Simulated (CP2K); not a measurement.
System: rocksalt AgI, space group Fm-3m (No. 225), 2 atoms in the primitive cell. The cell is scaled uniformly. Computed with CP2K: PBEsol, POTENTIAL_UZH I GTH-PBE-q7, Ag GTH-PBE-q11; TZVP-MOLOPT-PBE-GTH basis, no spin polarisation, no spin-orbit coupling, 8×8×8 k mesh.

At 29.35 Å³/atom the lowest conduction levels at the points plotted lie 0.55 eV (X), 0.77 eV (Γ), 1.99 eV (K) and 3.00 eV (W) above the valence top at L.

> How does each level move from 27.59 Å³/atom to 31.11 Å³/atom?

X rises by 0.31 eV, Γ falls by 0.09 eV, K rises by 0.14 eV and W falls by 0.17 eV. Straight lines against ln V have slopes of +2.6 eV at X, −0.8 eV at Γ, +1.2 eV at K and −1.4 eV at W.

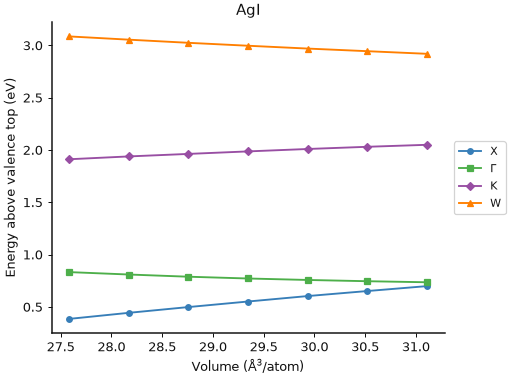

Lowest conduction level at each named k point, counted from the valence-band top at L.

| volume | X (eV) | Γ (eV) | K (eV) | W (eV) |
| --- | --- | --- | --- | --- |
| 27.59 Å³/atom | 0.39 | 0.83 | 1.91 | 3.09 |
| 28.17 Å³/atom | 0.44 | 0.81 | 1.94 | 3.05 |
| 28.76 Å³/atom | 0.50 | 0.79 | 1.96 | 3.03 |
| 29.35 Å³/atom | 0.55 | 0.77 | 1.99 | 3.00 |
| 29.93 Å³/atom | 0.60 | 0.76 | 2.01 | 2.97 |
| 30.52 Å³/atom | 0.65 | 0.75 | 2.03 | 2.95 |
| 31.11 Å³/atom | 0.70 | 0.74 | 2.05 | 2.92 |

The potentials were made for another functional. The basis of atomic orbitals isn't converged, which shifts gaps and empty levels. Spin-orbit coupling is left out, which matters for I. LDA, GGA and most meta-GGA functionals understate gaps. The usual form of AgI is wurtzite or zincblende.

Wall times with 2 atoms in the input: PBEsol single point (6 runs), 23 to 38 s each on one thread of AMD EPYC 9R45 (Zen 5); PBEsol band structure, 38 s on one thread of Arm Neoverse V1. Launch command of the longest: `OMP_NUM_THREADS=1 cp2k.psmp -i agi_bands.inp -o agi_bands.out`. Each time covers all that its run computed. The hosts were shared with other jobs.
